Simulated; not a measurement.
# La$_{2}$W$_{3}$O$_{12}$: what the fields show

Input

```
crystal:
  lattice:
    - [3.9462615459, -5.8809712719, -0.0039668859]
    - [3.9462615459, 5.8809712719, -0.0039668859]
    - [-3.906983671, 0.0, 10.993998709]
  atoms:
    - { symbol: La, position: [0.3072706165, 0.0541376152, 0.5948380339] }
    - { symbol: La, position: [0.9458623848, 0.6927293835, 0.9051619661] }
    - { symbol: La, position: [0.6927293835, 0.9458623848, 0.4051619661] }
    - { symbol: La, position: [0.0541376152, 0.3072706165, 0.0948380339] }
    - { symbol: W, position: [0.4929210135, 0.2000865605, 0.9541357314] }
    - { symbol: W, position: [0.7999134395, 0.5070789865, 0.5458642686] }
    - { symbol: W, position: [0.5070789865, 0.7999134395, 0.0458642686] }
    - { symbol: W, position: [0.2000865605, 0.4929210135, 0.4541357314] }
    - { symbol: W, position: [0.8828569061, 0.1171430939, 0.75] }
    - { symbol: W, position: [0.1171430939, 0.8828569061, 0.25] }
    - { symbol: O, position: [0.0957185968, 0.6712885154, 0.5714017457] }
    - { symbol: O, position: [0.3287114846, 0.9042814032, 0.9285982543] }
    - { symbol: O, position: [0.9042814032, 0.3287114846, 0.4285982543] }
    - { symbol: O, position: [0.6712885154, 0.0957185968, 0.0714017457] }
    - { symbol: O, position: [0.6289057196, 0.2304559103, 0.537970406] }
    - { symbol: O, position: [0.7695440897, 0.3710942804, 0.962029594] }
    - { symbol: O, position: [0.3710942804, 0.7695440897, 0.462029594] }
    - { symbol: O, position: [0.2304559103, 0.6289057196, 0.037970406] }
    - { symbol: O, position: [0.3552538547, 0.1978365955, 0.8084346951] }
    - { symbol: O, position: [0.8021634045, 0.6447461453, 0.6915653049] }
    - { symbol: O, position: [0.6447461453, 0.8021634045, 0.1915653049] }
    - { symbol: O, position: [0.1978365955, 0.3552538547, 0.3084346951] }
    - { symbol: O, position: [0.604031602, 0.0128995897, 0.718652193] }
    - { symbol: O, position: [0.9871004103, 0.395968398, 0.781347807] }
    - { symbol: O, position: [0.395968398, 0.9871004103, 0.281347807] }
    - { symbol: O, position: [0.0128995897, 0.604031602, 0.218652193] }
    - { symbol: O, position: [0.3271042639, 0.4012592778, 0.5592927417] }
    - { symbol: O, position: [0.5987407222, 0.6728957361, 0.9407072583] }
    - { symbol: O, position: [0.6728957361, 0.5987407222, 0.4407072583] }
    - { symbol: O, position: [0.4012592778, 0.3271042639, 0.0592927417] }
    - { symbol: O, position: [0.9483825197, 0.0277493046, 0.6133571183] }
    - { symbol: O, position: [0.9722506954, 0.0516174803, 0.8866428817] }
    - { symbol: O, position: [0.0516174803, 0.9722506954, 0.3866428817] }
    - { symbol: O, position: [0.0277493046, 0.9483825197, 0.1133571183] }
basis:
  ecutwfc: 420
kpoints:
  mp_grid: { grid: [4, 4, 2] }
  band_path:
    path:
      - [[0.0, 0.0, 0.0], [-0.5, 0.5, 0.0], [-0.5, 0.5, 0.5], [0.0, 0.0, 0.5], [0.0, 0.0, 0.0]]
      - [[-0.5, 0.0, 0.5], [0.0, 0.0, 0.0], [-0.5, 0.0, 0.0]]
    npoints: 10
hamiltonian:
  xc: pbesol
scf:
  occupations: { method: gaussian, width: 0.02 }
  n_extra_bands: 85
output:
  forces: true
  stress: true
  eigenvalues: true
  populations: true
  dos: { projected: true, de: 0.02, nscf_kmesh: { grid: [6, 6, 3] } }
  bader: false
  write_density: true
  write_potential: true
  elf: true
  volumetric_format: npy
```

Launched as:

```sh
dft run input.yaml --threads 8 --pin off --max-ram 22528MiB --backend cpu --events-out ev --progress --plain --runs-dir out
```

Below, planes, directions and counts refer to the conventional cell (a = 7.89 Å, b = 11.76 Å, c = 11.67 Å, α = 90.00°, β = 109.62°, γ = 90.00°).

Space group C2/c; a cell that goes back to a database of computed crystals (as listed there, or changed since), not necessarily the ambient phase.

All numbers below come from DFT PBEsol, scalar-relativistic, plane waves, PAW.

Core electrons are frozen (PAW), and the valence fields are smoothed inside the atomic spheres.

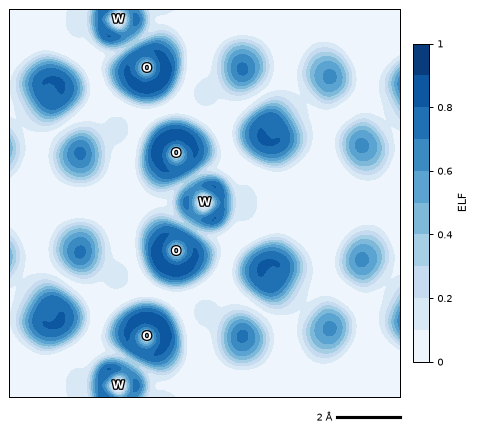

Figure 1. Electron localisation function on the (100) plane of the conventional cell.

### What does the map show?

Atoms in the plane: W and O.
Atoms just off the plane (O, 0.5 Å away) can leave unmarked features too.
W–O (1.81 Å): the ELF peaks at about 0.75 in the valence shell of O, 0.5 Å from its nucleus, and drops to about 0.30 between the two atoms.
The features right at W lie inside the PAW spheres, where the map follows smoothed inner orbitals and isn't to be read closely.

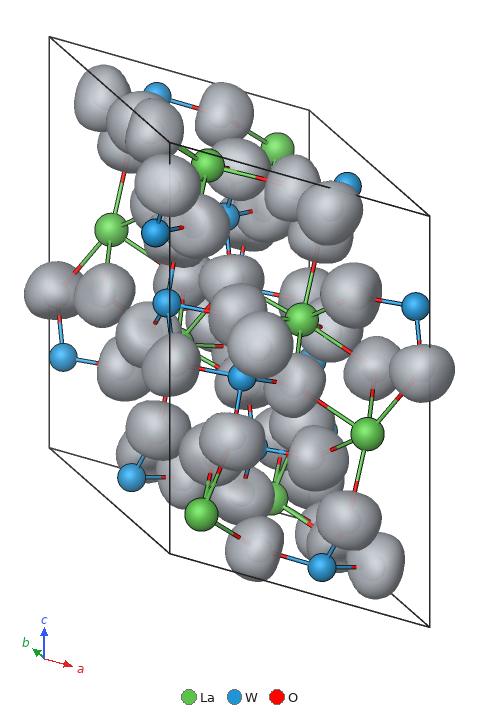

Figure 2. Isosurface of the electron localisation function at 0.7 (grey), seen slightly off an axis. Only the valence region is drawn (cores and ρ < 0.01 e/Å³ removed). Sticks mark near contacts.

### Where are the electrons localised?

The surface consists of 48 regions wrapped around O (the valence shell of each), counted in one cell of 68 atoms. Regions shared between cells count once.


W–O (1.75 Å): the ELF peaks at about 0.75 in the valence shell of O, 0.5 Å from its nucleus, and drops to about 0.35 between the two atoms. La–O (2.42 Å): the ELF is about 0.25 at the midpoint: a closed-shell, largely ionic contact.

### Metal or insulator at this level of theory?

It is gapped, with a Kohn–Sham gap of 3.8 eV at the computed k-points (the band edges may lie off the mesh, which would make the gap smaller).

The PBEsol single point behind this (34 atoms in its input) took 2.7 min (wall time) on 8 threads of Intel Xeon at 2.5 GHz (Skylake/Cascade Lake), with a peak memory of 6.6 GiB. The host was shared, and the program was a development build.
